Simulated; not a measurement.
Ta$_{12}$N: geometry relaxation (part 2 of 2)

The same run, continued: Ta$_{12}$N (slab, 13 atoms in the cell); DFT PBE, scalar-relativistic, plane waves, PAW, PAW set soft_1, no spin polarisation; cutoff 420 eV, 6×6×1 k-mesh, Gaussian smearing of 0.1 eV. The structure derives from an entry of the Crystallography Open Database. The input holds or restrains some coordinates.

Geometry of the input (Å; fractional positions):
```
5.9724  0.0000  0.0000
-2.9862  5.1722  0.0000
0.0000  0.0000  20.3076
Ta 0.3333  0.1667  0.1970
Ta 0.3333  0.6667  0.1970
Ta 0.8333  0.1667  0.1970
Ta 0.8333  0.6667  0.1970
Ta 0.1667  0.3333  0.3153
Ta 0.1667  0.8333  0.3153
Ta 0.6667  0.3333  0.3153
Ta 0.6667  0.8333  0.3153
Ta 0.0000  0.0000  0.4337
Ta 0.0000  0.5000  0.4337
Ta 0.5000  0.0000  0.4337
Ta 0.5000  0.5000  0.4337
N  0.1667  0.0833  0.5204
```

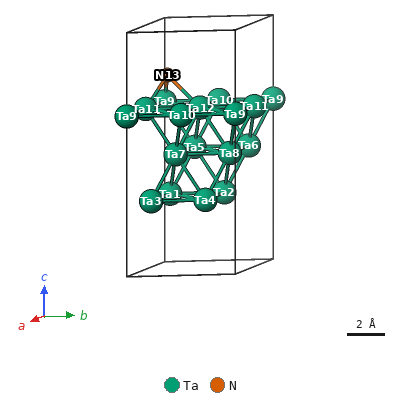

*The geometry at step 3 of the log (ball-and-stick view of the cell of the calculation, with the vacuum cut short, seen slightly off an axis; atoms are numbered from 1 in the order of the input).*

```
SCF converged after 3 iterations
Free energy (F): -119571.117823 eV
Harris-Foulkes:  -119571.117823 eV  (|F-HF|=9.71e-9)
Internal energy: -119571.024502 eV  (E = F + TS)
E sigma→0 (E₀):  -119571.071163 eV
Entropy (-TS):   -0.093321 eV (-7.179 meV/atom)
Fermi energy:    3.514882 eV
Dipole field:    D = -0.041958 V/Å  (p = -0.145457 e·Å, saw-weighted, corrected)
Work function:   Φ+ = 5.5002 eV   Φ− = 4.6481 eV
Levels:          The Fermi level and band energies are counted from a zero that moves with the ramp; work functions are not
--- Per-component energies (eV) ---
  E_band       = -3689.894123
  E_kinetic    = 4810.275297
  E_local      = -113333.460772  (includes V_loc(G=0)·N_el)
  E_nonlocal   = -95.503997
  E_hartree    = 54519.811711
  E_xc         = -3894.480048
  E_vxc        = -2851.917419  (∫ρ·V_xc dr)
  E_paw        = -99780.947823  (= ΣΔE_a)
  E_vpaw       = -1253.804498  (= ΣTr[D̂ρ^β])
  E_aug_tail   = 0.001919  (compensation charges beyond the density's cutoff)
  E_efield     = 0.003052  (sawtooth field / dipole correction)
  E_vefield    = -5.105430  (∫n·V_field dr)
  E_ewald      = 38203.276159
  E_smearing   = -0.093321  (= −TS)
  E_closure    = 0.000000  (closes the sum)
  Σ components = -119571.117823   (vs F -119571.117823, Δ=0.00e0)
--- Forces (eV/Å), atoms counted from 1 ---
  atom   1  Ta    -0.08225043    -0.04748731    -0.06845216
  atom   2  Ta    -0.00793534    -0.00458147    -0.08468480
  atom   3  Ta     0.08536981    -0.04178258    -0.14279717
  atom   4  Ta     0.00650013     0.09482371    -0.14279717
  atom   5  Ta     0.08526056     0.29118572    -0.06556433
  atom   6  Ta     0.29480451    -0.07175505    -0.06556433
  atom   7  Ta     0.07987248     0.04611440     0.50857241
  atom   8  Ta    -0.14547219    -0.08398841     0.09479006
  atom   9  Ta    -1.87058857    -1.07998481    -0.72617980
  atom  10  Ta    -0.52438463    -0.30275361    -0.29380512
  atom  11  Ta    -0.12655029    -0.28183584     0.50011243
  atom  12  Ta    -0.30735214     0.03132216     0.50011243
  atom  13  N      2.51273555     1.45072855    -0.01374257
  max |Σ_I F_I| component: 9.45e-6 eV/Å
--- Band table (eV; the first three rows and the last of 13) ---
  k-point 0: bands = ["-64.4266", "-64.3815", "-64.3813", "-64.2878", "-64.2269", "-64.2262", "-64.2238", "-64.1913", "-64.1350", "-64.1080", "-64.1012", "-63.6222", "-31.2437", "-31.2327", "-31.2174", "-31.2106", "-31.1747", "-31.1540", "-31.1289", "-31.1023", "-31.0897", "-31.0873", "-30.9367", "-30.8782", "-30.8730", "-30.7200", "-30.7082", "-30.7075", "-30.6882", "-30.5798", "-30.5697", "-30.5534", "-30.5287", "-30.5077", "-30.5025", "-30.4754", "-30.4712", "-30.4672", "-30.4016", "-30.4012", "-30.3925", "-30.3372", "-30.3341", "-30.3109", "-30.2544", "-30.2515", "-30.0847", "-30.0728", "-9.2004", "-3.9660", "-2.3015", "-1.3774", "-0.7765", "-0.7442", "-0.6642", "-0.6292", "-0.5575", "-0.4693", "-0.0286", "0.0305", "0.2524", "0.3594", "0.4145", "0.4793", "1.0627", "1.2150", "1.4250", "1.8245", "2.2194", "2.6570", "2.9516", "3.1302", "3.2285", "3.4202", "3.4868", "3.5517", "3.6352", "3.6475", "3.8082", "3.8591", "4.0160", "4.1044", "4.1047", "4.1208", "4.1744", "4.2909", "4.3587", "4.3813", "4.5673", "4.6007", "4.8417", "5.0107", "5.3704", "5.6912", "5.8539", "5.9186", "6.3186"]
  k-point 1: bands = ["-64.4239", "-64.3840", "-64.3814", "-64.2837", "-64.2301", "-64.2267", "-64.2243", "-64.1895", "-64.1344", "-64.1099", "-64.1017", "-63.6223", "-31.2251", "-31.2017", "-31.1890", "-31.1800", "-31.1499", "-31.1302", "-31.1005", "-31.0733", "-31.0626", "-31.0483", "-30.9344", "-30.8879", "-30.8802", "-30.7311", "-30.7137", "-30.7020", "-30.6979", "-30.6018", "-30.5800", "-30.5717", "-30.5519", "-30.5334", "-30.5027", "-30.4759", "-30.4635", "-30.4604", "-30.4314", "-30.4213", "-30.3884", "-30.3808", "-30.3483", "-30.3201", "-30.2906", "-30.2616", "-30.1045", "-30.0870", "-9.1932", "-3.7327", "-2.0738", "-1.1397", "-0.8172", "-0.6467", "-0.5902", "-0.4985", "-0.3841", "-0.3205", "0.0941", "0.1903", "0.4350", "0.5229", "0.5735", "0.6311", "1.0952", "1.2702", "1.4696", "1.8434", "2.1769", "2.5983", "2.8361", "3.1040", "3.2081", "3.2611", "3.3369", "3.3880", "3.4248", "3.4927", "3.6586", "3.8417", "3.9938", "4.0185", "4.0334", "4.0895", "4.2100", "4.2153", "4.2535", "4.3458", "4.4601", "4.5427", "4.6420", "4.7214", "4.9850", "5.3376", "5.6352", "5.8773", "6.1162"]
  k-point 2: bands = ["-64.4168", "-64.3908", "-64.3814", "-64.2725", "-64.2414", "-64.2267", "-64.2245", "-64.1856", "-64.1325", "-64.1151", "-64.1023", "-63.6226", "-31.1817", "-31.1416", "-31.1339", "-31.1042", "-31.0839", "-31.0685", "-31.0374", "-31.0082", "-30.9965", "-30.9377", "-30.9299", "-30.9008", "-30.8854", "-30.7652", "-30.7591", "-30.6986", "-30.6841", "-30.6752", "-30.6348", "-30.6291", "-30.5741", "-30.5500", "-30.5287", "-30.5026", "-30.5004", "-30.4802", "-30.4616", "-30.4423", "-30.4319", "-30.4208", "-30.3869", "-30.3617", "-30.3059", "-30.2870", "-30.1577", "-30.1009", "-9.1791", "-3.0825", "-1.4802", "-1.3031", "-0.5374", "-0.5111", "-0.2189", "-0.1737", "-0.0114", "0.1100", "0.3209", "0.5141", "0.8092", "0.9281", "1.0798", "1.1046", "1.2379", "1.4682", "1.6490", "1.8507", "2.0859", "2.3316", "2.4200", "2.6456", "2.7481", "2.7787", "2.9429", "3.0674", "3.3152", "3.4089", "3.4456", "3.4950", "3.5187", "3.6246", "3.6872", "3.7346", "3.8512", "4.0531", "4.1509", "4.1905", "4.4259", "4.5584", "4.6136", "4.6313", "4.9701", "5.1885", "5.2709", "5.6224", "5.8961"]
  k-point 12: bands = ["-64.4109", "-64.3967", "-64.3813", "-64.2581", "-64.2558", "-64.2262", "-64.2250", "-64.1833", "-64.1346", "-64.1097", "-64.1079", "-63.6227", "-31.1374", "-31.1288", "-31.1047", "-31.0943", "-31.0349", "-31.0243", "-30.9787", "-30.9619", "-30.9476", "-30.9445", "-30.9104", "-30.8487", "-30.8138", "-30.8017", "-30.7745", "-30.7403", "-30.7268", "-30.7120", "-30.6415", "-30.6247", "-30.6209", "-30.5925", "-30.5590", "-30.5582", "-30.5466", "-30.4936", "-30.4547", "-30.4462", "-30.4389", "-30.4334", "-30.4274", "-30.3345", "-30.3244", "-30.3159", "-30.1827", "-30.1014", "-9.1601", "-2.2333", "-2.1605", "-0.8805", "-0.6540", "-0.0246", "0.0599", "0.1602", "0.3150", "0.3381", "0.4582", "0.4588", "0.8912", "1.1472", "1.4226", "1.4692", "1.6294", "1.6747", "1.6810", "1.8557", "2.0836", "2.1663", "2.1953", "2.3735", "2.3995", "2.4606", "2.7286", "2.7872", "2.8826", "2.9129", "3.1015", "3.1456", "3.2335", "3.2404", "3.3030", "3.6697", "3.7716", "3.7861", "4.0405", "4.1032", "4.5629", "4.6271", "4.9652", "5.0296", "5.1565", "5.4282", "5.4374", "5.4660", "5.6233"]
--- Relaxed structure (4 steps of the walk, 4 accepted, 0 SCFs on fresh bases) ---
  F+E_penalty+E_count = -119571.11782292 eV   max|allowed force component| = 1.374e-2 eV/Å
  atoms:
    - { symbol: Ta, position: [0.3333333333, 0.16666666665000004, 0.19697076559999993] }
    - { symbol: Ta, position: [0.3333333332999999, 0.6666666666499999, 0.19697076559999993] }
    - { symbol: Ta, position: [0.8333333333, 0.16666666665000004, 0.19697076559999993] }
    - { symbol: Ta, position: [0.8333333332999999, 0.6666666666499999, 0.19697076559999993] }
    - { symbol: Ta, position: [0.16666666669999994, 0.33333333334999987, 0.31532614479999993] }
    - { symbol: Ta, position: [0.16666666669999985, 0.8333333333499998, 0.31532614479999993] }
    - { symbol: Ta, position: [0.6666666666999999, 0.33333333334999987, 0.31532614479999993] }
    - { symbol: Ta, position: [0.6666666666999999, 0.8333333333499997, 0.31532614479999993] }
    - { symbol: Ta, position: [-6.162975822039155e-33, 4.3768407701941487e-17, 0.4337090489999999] }
    - { symbol: Ta, position: [-5.551115123125783e-17, 0.4999999999999999, 0.4337090489999999] }
    - { symbol: Ta, position: [0.5, 4.3768407701916256e-17, 0.4337090489999999] }
    - { symbol: Ta, position: [0.4999999999999999, 0.49999999999999983, 0.4337090489999999] }
    - { symbol: N, position: [0.16666666669999997, 0.08333333334999998, 0.5110237455114215] }
```

## Trajectory as extended XYZ (Å, eV, eV/Å), 4 frames, from step=1 to step=4
```
13
Lattice="5.9724 0.0000 0.0000 -2.9862 5.1722 0.0000 0.0000 0.0000 20.3076" Properties=species:S:1:pos:R:3:forces:R:3 step=1 energy=-119570.69997
Ta    1.4931    0.8620    4.0000   -0.0730  -0.0421  -0.0832
Ta    0.0000    3.4481    4.0000   -0.0110  -0.0063  -0.0643
Ta    4.4793    0.8620    4.0000    0.0809  -0.0393  -0.1480
Ta    2.9862    3.4481    4.0000    0.0065   0.0897  -0.1480
Ta    0.0000    1.7241    6.4035    0.0749   0.2509  -0.0557
Ta   -1.4931    4.3102    6.4035    0.2547  -0.0605  -0.0557
Ta    2.9862    1.7241    6.4035    0.0538   0.0311   0.4405
Ta    1.4931    4.3102    6.4035   -0.1196  -0.0690   0.0308
Ta    0.0000    0.0000    8.8076   -0.1659  -0.0958   3.0290
Ta   -1.4931    2.5861    8.8076   -0.4338  -0.2505  -0.1050
Ta    2.9862    0.0000    8.8076   -0.0238  -0.2481   0.5205
Ta    1.4931    2.5861    8.8076   -0.2267   0.1034   0.5205
N     0.7465    0.4310   10.5676    0.5830   0.3366  -3.8828
13
Lattice="5.9724 0.0000 0.0000 -2.9862 5.1722 0.0000 0.0000 0.0000 20.3076" Properties=species:S:1:pos:R:3:forces:R:3 step=2 energy=-119571.11755
Ta    1.4931    0.8620    4.0000   -0.0826  -0.0477  -0.0680
Ta    0.0000    3.4481    4.0000   -0.0076  -0.0044  -0.0852
Ta    4.4793    0.8620    4.0000    0.0856  -0.0423  -0.1425
Ta    2.9862    3.4481    4.0000    0.0062   0.0953  -0.1425
Ta    0.0000    1.7241    6.4035    0.0854   0.2922  -0.0656
Ta   -1.4931    4.3102    6.4035    0.2958  -0.0721  -0.0656
Ta    2.9862    1.7241    6.4035    0.0805   0.0465   0.5101
Ta    1.4931    4.3102    6.4035   -0.1459  -0.0843   0.0971
Ta    0.0000    0.0000    8.8076   -1.9385  -1.1192  -0.8614
Ta   -1.4931    2.5861    8.8076   -0.5273  -0.3045  -0.2988
Ta    2.9862    0.0000    8.8076   -0.1281  -0.2826   0.4991
Ta    1.4931    2.5861    8.8076   -0.3088   0.0303   0.4991
N     0.7465    0.4310   10.3729    2.5858   1.4929   0.1266
13
Lattice="5.9724 0.0000 0.0000 -2.9862 5.1722 0.0000 0.0000 0.0000 20.3076" Properties=species:S:1:pos:R:3:forces:R:3 step=3 energy=-119571.11782
Ta    1.4931    0.8620    4.0000   -0.0823  -0.0475  -0.0685
Ta    0.0000    3.4481    4.0000   -0.0079  -0.0046  -0.0847
Ta    4.4793    0.8620    4.0000    0.0854  -0.0418  -0.1428
Ta    2.9862    3.4481    4.0000    0.0065   0.0949  -0.1428
Ta    0.0000    1.7241    6.4035    0.0853   0.2912  -0.0655
Ta   -1.4931    4.3102    6.4035    0.2948  -0.0718  -0.0655
Ta    2.9862    1.7241    6.4035    0.0799   0.0461   0.5086
Ta    1.4931    4.3102    6.4035   -0.1455  -0.0840   0.0947
Ta    0.0000    0.0000    8.8076   -1.8703  -1.0798  -0.7258
Ta   -1.4931    2.5861    8.8076   -0.5244  -0.3027  -0.2939
Ta    2.9862    0.0000    8.8076   -0.1267  -0.2818   0.5001
Ta    1.4931    2.5861    8.8076   -0.3074   0.0312   0.5001
N     0.7465    0.4310   10.3777    2.5127   1.4507  -0.0139
13
Lattice="5.9724 0.0000 0.0000 -2.9862 5.1722 0.0000 0.0000 0.0000 20.3076" Properties=species:S:1:pos:R:3:forces:R:3 step=4 energy=-119571.11782
Ta    1.4931    0.8620    4.0000   -0.0823  -0.0475  -0.0685
Ta    0.0000    3.4481    4.0000   -0.0079  -0.0046  -0.0847
Ta    4.4793    0.8620    4.0000    0.0854  -0.0418  -0.1428
Ta    2.9862    3.4481    4.0000    0.0065   0.0948  -0.1428
Ta    0.0000    1.7241    6.4035    0.0853   0.2912  -0.0656
Ta   -1.4931    4.3102    6.4035    0.2948  -0.0718  -0.0656
Ta    2.9862    1.7241    6.4035    0.0799   0.0461   0.5086
Ta    1.4931    4.3102    6.4035   -0.1455  -0.0840   0.0948
Ta    0.0000    0.0000    8.8076   -1.8706  -1.0800  -0.7262
Ta   -1.4931    2.5861    8.8076   -0.5244  -0.3028  -0.2938
Ta    2.9862    0.0000    8.8076   -0.1265  -0.2818   0.5001
Ta    1.4931    2.5861    8.8076   -0.3074   0.0313   0.5001
N     0.7465    0.4310   10.3777    2.5127   1.4507  -0.0137
```

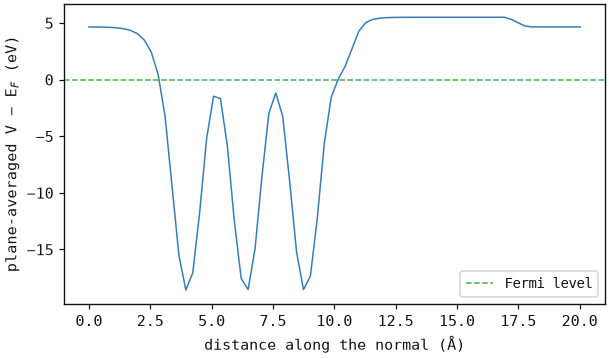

*Plane average of the electrostatic potential energy of an electron across the cell, from the Fermi level.*

The vacuum level lies 5.50 eV above the Fermi level on the upper side and 4.65 eV on the lower.

## Key numbers

| quantity | value |
| --- | --- |
| outcome | converged under the restraints of the input |
| electrons treated | 161 |
| free energy | −119571.1178 eV |
| work function, top face | 5.50 eV |
| work function, bottom face | 4.65 eV |
| Fermi energy | 3.515 eV |
| gap on the k-point mesh | none (metallic) |
| final volume | 627.31 Å³ |
| work function (upper face) | 5.50 eV |
| largest force (length of the vector) at the end, held atoms and coordinates included | 2.901 eV/Å |
| wall time | 62 s (CPU time 4 min) |
| peak memory | 1.7 GiB |

Spin–orbit coupling is left out, which matters for Ta. The cell holds an odd number of electrons but the run has no spin polarisation.

Hardware used: 4 threads of Intel Xeon Platinum 8259CL (Skylake/Cascade Lake). The host was shared with other jobs. The program was a development build.
